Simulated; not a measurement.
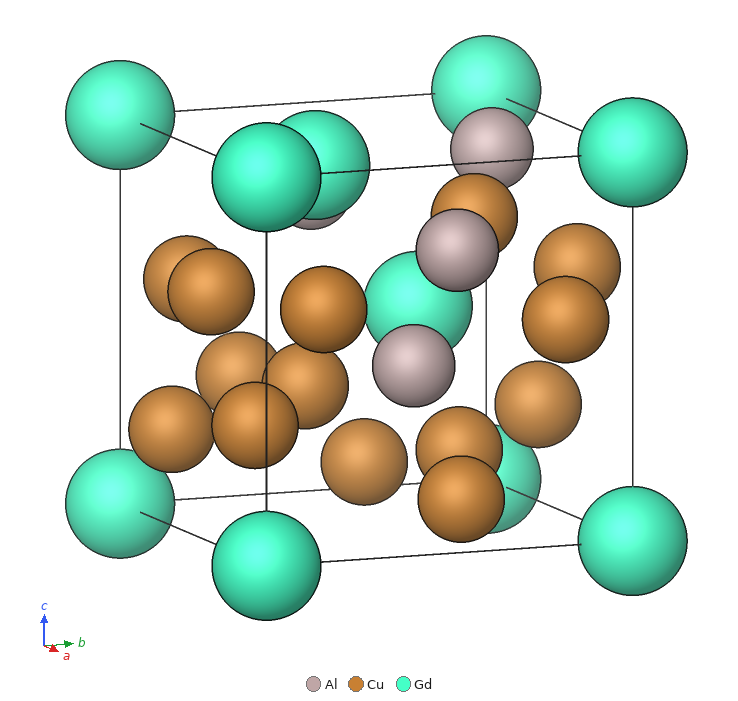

The figure gives a spheres-only picture of the atoms, viewed slightly off an axis. The lines enclose the simulation cell; boundary atoms appear with their images. Some atoms of the next cells are drawn as well.

Describe the arrangement of the atoms.

- Chemical formula GdAlCu4.
- No point symmetry survives, so the space group is P1.
- The atoms show no order inside the cell.
- In the cell are 3 Gd, 3 Al, 12 Cu, which makes 3 formula units.

The structure was taken from a structure based on an entry of the Materials Project. It was relaxed with DFT PBE, scalar-relativistic, plane waves, PAW under a constraint or pressure on the cell, so some stress remains.

Run time: the PBE cell relaxation behind this (18 atoms in its input) took 54 s on 8 threads of Arm Neoverse V1, with a peak memory of 0.76 GiB. The host was shared, so the time is rough. The program was a development build.
